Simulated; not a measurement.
# Two runs on Al2O3

System: Al2O3 (R-3, 10 atoms in the cell).
Method of run 1: DFT PBE, scalar-relativistic, plane waves, PAW, no spin polarisation.

The structure derives from a Materials Project entry. Text and figures count atoms from 1; the logs count them from 0 in places.

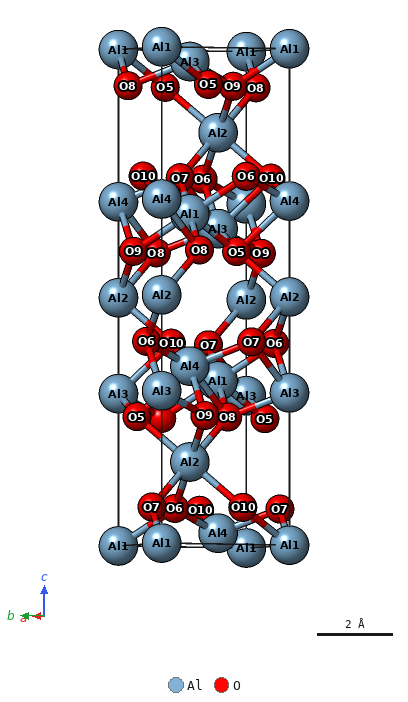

Figure 1. The structure (ball-and-stick view of the cell 3 times as large as that of the calculation, set on its symmetry axes, seen at an oblique angle; atoms are numbered from 1 in the order of the input). An atom can appear more than once, as a periodic image.

**The input, run 1**
```yaml
crystal:
  lattice:
    - [2.3988000139, 1.3849478338, 4.4627087]
    - [-2.3988000139, 1.3849478338, 4.4627087]
    - [0.0, -2.7698956675, 4.4627087]
  atoms:
    - { symbol: Al, position: [0.0, 0.0, 0.0] }
    - { symbol: Al, position: [0.5, 0.5, 0.5] }
    - { symbol: Al, position: [0.69319815, 0.69319815, 0.69319815] }
    - { symbol: Al, position: [0.30680185, 0.30680185, 0.30680185] }
    - { symbol: O, position: [0.39603771, 0.10797252, 0.72036147] }
    - { symbol: O, position: [0.89202748, 0.27963853, 0.60396229] }
    - { symbol: O, position: [0.27963853, 0.60396229, 0.89202748] }
    - { symbol: O, position: [0.72036147, 0.39603771, 0.10797252] }
    - { symbol: O, position: [0.10797252, 0.72036147, 0.39603771] }
    - { symbol: O, position: [0.60396229, 0.89202748, 0.27963853] }
basis:
  ecutwfc: 420
kpoints:
  mp_grid: { grid: [1, 1, 1] }
hamiltonian:
  xc: pbe
scf:
  occupations: { method: gaussian, width: 0.02 }
output:
  forces: true
  stress: true
  eigenvalues: true
```

Command:
```bash
dft run input.yaml --threads 2 --pin off --max-ram 5120MiB --backend cpu --events-out ev --progress --plain --runs-dir out
```

Hardware: 2 threads of Intel Xeon @ 2.50GHz (Skylake/Cascade Lake), 189 GiB of memory available, shared host.

**Output, shortened to warnings, some set-up lines, iterations and results (run 1)**
```
Basis set: ecut = 420 eV, 1725 PW (Γ), exchange–correlation on 72×72×72 points (8 copies of the dense FFT grid, shifted against one another)
Symmetry: 6 space group operations
k-points: 1
Initial density: superposition of atomic densities (neutral atoms: chi_scale 0, normalization atom), corrected by the library's trained network
[...]
SCF iter   1: F=—  HF=-5567.589792 eV  |F-HF|=—  |Δ(HF+E_count)|=         —  Δρ=1.02e-2  dr2=6.06e-2  ethr=1.77e-3  ⟨swp⟩=6.0  Hψ=164  notcnv=0
SCF iter   2: F=—  HF=-5567.573758 eV  |F-HF|=—  |Δ(HF+E_count)|=   1.60e-2  Δρ=4.66e-3  dr2=9.79e-3  ethr=1.26e-4  ⟨swp⟩=2.0  Hψ=57  notcnv=0  defer=4
SCF iter   3: F=—  HF=-5567.573636 eV  |F-HF|=—  |Δ(HF+E_count)|=   1.22e-4  Δρ=1.57e-3  dr2=1.35e-3  ethr=2.04e-5  ⟨swp⟩=3.0  Hψ=54  notcnv=0
SCF iter   4: F=—  HF=-5567.573978 eV  |F-HF|=—  |Δ(HF+E_count)|=   3.42e-4  Δρ=2.62e-4  dr2=4.74e-5  ethr=2.81e-6  ⟨swp⟩=2.0  Hψ=54  notcnv=0
SCF iter   5: F=—  HF=-5567.574044 eV  |F-HF|=—  |Δ(HF+E_count)|=   6.57e-5  Δρ=3.43e-5  dr2=7.40e-7  ethr=9.87e-8  ⟨swp⟩=3.0  Hψ=67  notcnv=0
SCF iter   6: F=-5567.574044 eV  HF=-5567.574044 eV  |F-HF|=1.42e-8  |Δ(HF+E_count)|=   6.20e-7  Δρ=5.04e-6  dr2=1.58e-8  ethr=2.08e-10  ⟨swp⟩=8.0  Hψ=141  notcnv=0
SCF 1 converged in 6 iterations: F = -5567.574044 eV  dr2 = 1.58e-8
SCF converged after 6 iterations
Free energy (F): -5567.574044 eV
Harris-Foulkes:  -5567.574044 eV  (|F-HF|=1.42e-8)
Internal energy: -5567.574044 eV  (E = F + TS)
E sigma→0 (E₀):  -5567.574044 eV
Fermi energy:    10.098592 eV
--- Per-component energies (eV) ---
  E_band       = 39.717816
  E_kinetic    = 1186.035112
  E_local      = -2150.993313  (includes V_loc(G=0)·N_el)
  E_nonlocal   = 325.998504
  E_hartree    = 804.693052
  E_xc         = -612.395282
  E_vxc        = -695.449986  (∫ρ·V_xc dr)
  E_paw        = -2823.557336  (= ΣΔE_a)
  E_vpaw       = -235.272534  (= ΣTr[D̂ρ^β])
  E_aug_tail   = 0.015489  (compensation charges beyond the density's cutoff)
  E_ewald      = -2297.370271
  E_smearing   = -0.000000  (= −TS)
  E_closure    = 0.000000  (closes the sum)
  Σ components = -5567.574044   (vs F -5567.574044, Δ=0.00e0)
--- Forces (eV/Å), atoms counted from 1 ---
  atom   1  Al     0.00000000     0.00000000     0.00000000
  atom   2  Al     0.00000000     0.00000000     0.00000000
  atom   3  Al    -0.00000000     0.00000000     0.07349550
  atom   4  Al     0.00000000    -0.00000000    -0.07349550
  atom   5  O      0.46614134    -0.05280722    -0.03037613
  atom   6  O      0.27880306     0.37728663     0.03037613
  atom   7  O      0.18733828    -0.43009385     0.03037613
  atom   8  O     -0.18733828     0.43009385    -0.03037613
  atom   9  O     -0.27880306    -0.37728663    -0.03037613
  atom  10  O     -0.46614134     0.05280722     0.03037613
  max |Σ_I F_I| component: 1.39e-17 eV/Å
--- Stress (GPa, compression-positive) ---
        5.139193      -0.000015       0.000000
        0.000015       5.139193       0.000000
       -0.000000       0.000000       8.197773
  P = ⅓ Tr σ = 6.1587 GPa (61.587 kbar)
```

The input of run 2 differs as follows (lines with − go, lines with + come):
```diff
-  mp_grid: { grid: [1, 1, 1] }
+  mp_grid: { grid: [3, 3, 3] }
```

What does this change do to the results?

The free energy of run 2 is 131.6 meV per atom lower, which measures how much it depends on this numerical setting. The gap on the mesh goes from 6.04 to 6.09 eV. The pressure goes from 6.16 to 8.01 GPa. The largest force goes from 0.470 to 0.248 eV/Å. The number of SCF iterations is the same. The irreducible k-points go from 1 to 6.

**Output, shortened to warnings, some set-up lines, iterations and results (run 2)**
```
Basis set: ecut = 420 eV, 1725 PW (Γ), exchange–correlation on 72×72×72 points (8 copies of the dense FFT grid, shifted against one another)
Symmetry: 6 space group operations
k-points: 6 of 27
Initial density: superposition of atomic densities (neutral atoms: chi_scale 0, normalization atom), corrected by the library's trained network
[...]
SCF iter   1: F=—  HF=-5568.888460 eV  |F-HF|=—  |Δ(HF+E_count)|=         —  Δρ=2.19e-3  dr2=2.36e-3  ethr=1.77e-3  ⟨swp⟩=7.0  Hψ=1046  notcnv=0
SCF iter   2: F=—  HF=-5568.889341 eV  |F-HF|=—  |Δ(HF+E_count)|=   8.82e-4  Δρ=1.15e-3  dr2=6.60e-4  ethr=4.92e-6  ⟨swp⟩=2.0  Hψ=428  notcnv=0  defer=22
SCF iter   3: F=—  HF=-5568.889857 eV  |F-HF|=—  |Δ(HF+E_count)|=   5.16e-4  Δρ=2.49e-4  dr2=3.83e-5  ethr=1.37e-6  ⟨swp⟩=2.0  Hψ=319  notcnv=0  defer=16
SCF iter   4: F=—  HF=-5568.889878 eV  |F-HF|=—  |Δ(HF+E_count)|=   2.03e-5  Δρ=8.11e-5  dr2=4.12e-6  ethr=7.97e-8  ⟨swp⟩=2.0  Hψ=301  notcnv=0  defer=16
SCF iter   5: F=—  HF=-5568.889880 eV  |F-HF|=—  |Δ(HF+E_count)|=   2.26e-6  Δρ=2.79e-5  dr2=4.99e-7  ethr=8.58e-9  ⟨swp⟩=2.0  Hψ=287  notcnv=0  defer=16
SCF iter   6: F=-5568.889880 eV  HF=-5568.889880 eV  |F-HF|=3.77e-8  |Δ(HF+E_count)|=   6.24e-8  Δρ=5.88e-6  dr2=2.15e-8  ethr=2.08e-10  ⟨swp⟩=11.0  Hψ=963  notcnv=0
SCF 1 converged in 6 iterations: F = -5568.889880 eV  dr2 = 2.15e-8
SCF converged after 6 iterations
Free energy (F): -5568.889880 eV
Harris-Foulkes:  -5568.889880 eV  (|F-HF|=3.77e-8)
Internal energy: -5568.889880 eV  (E = F + TS)
E sigma→0 (E₀):  -5568.889880 eV
Fermi energy:    10.009079 eV
--- Per-component energies (eV) ---
  E_band       = 33.649079
  E_kinetic    = 1184.861835
  E_local      = -2145.337786  (includes V_loc(G=0)·N_el)
  E_nonlocal   = 324.675437
  E_hartree    = 800.334774
  E_xc         = -614.055396
  E_vxc        = -697.600450  (∫ρ·V_xc dr)
  E_paw        = -2822.013670  (= ΣΔE_a)
  E_vpaw       = -233.636152  (= ΣTr[D̂ρ^β])
  E_aug_tail   = 0.015197  (compensation charges beyond the density's cutoff)
  E_ewald      = -2297.370271
  E_smearing   = -0.000000  (= −TS)
  E_closure    = -0.000000  (closes the sum)
  Σ components = -5568.889880   (vs F -5568.889880, Δ=0.00e0)
--- Forces (eV/Å), atoms counted from 1 ---
  atom   1  Al     0.00000000     0.00000000    -0.00000000
  atom   2  Al     0.00000000     0.00000000     0.00000000
  atom   3  Al     0.00000000     0.00000000     0.04725586
  atom   4  Al    -0.00000000    -0.00000000    -0.04725586
  atom   5  O     -0.02104081    -0.09080817     0.22995790
  atom   6  O      0.06812177    -0.06362596    -0.22995790
  atom   7  O     -0.08916259    -0.02718220    -0.22995790
  atom   8  O      0.08916259     0.02718220     0.22995790
  atom   9  O     -0.06812177     0.06362596     0.22995790
  atom  10  O      0.02104081     0.09080817    -0.22995790
  max |Σ_I F_I| component: 2.78e-17 eV/Å
--- Stress (GPa, compression-positive) ---
        8.094714      -0.000010      -0.000000
        0.000010       8.094714      -0.000000
       -0.000000      -0.000000       7.851735
  P = ⅓ Tr σ = 8.0137 GPa (80.137 kbar)
```

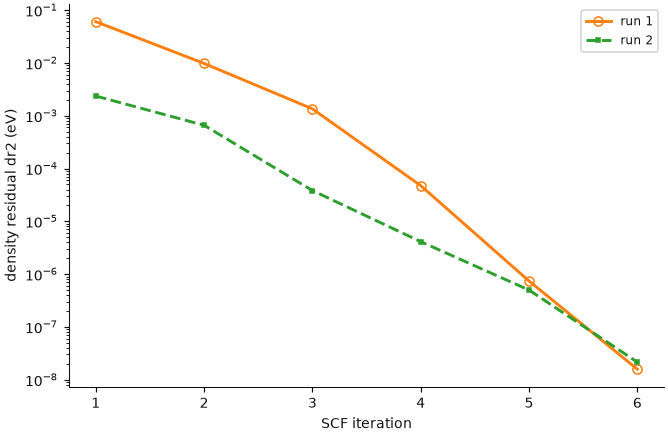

Figure 2. Convergence of the two runs: density residual dr2 against the SCF iteration. Run 1 takes 6 iterations in all, and run 2 takes 6.

**The two runs side by side**

```csv
quantity,run 1,run 2
outcome,converged,converged
free energy per atom (eV),−556.7574,−556.8890
gap on the mesh (eV),6.04,6.09
pressure (GPa),6.16,8.01
largest force (eV/Å),0.470,0.248
SCF iterations,6,6
irreducible k-points,1,6
plane waves at Γ,1725,1725
wall time (shared host),1.3 s,2.1 s
```

For run 1: The mesh needn't hold the band edges, so the true gap of this method can differ. The k-point mesh may be coarse for a cell of this size, so the results may not be converged. For run 2: The cell is under a pressure of 8.0 GPa at this level, so it is not at its volume of zero pressure.
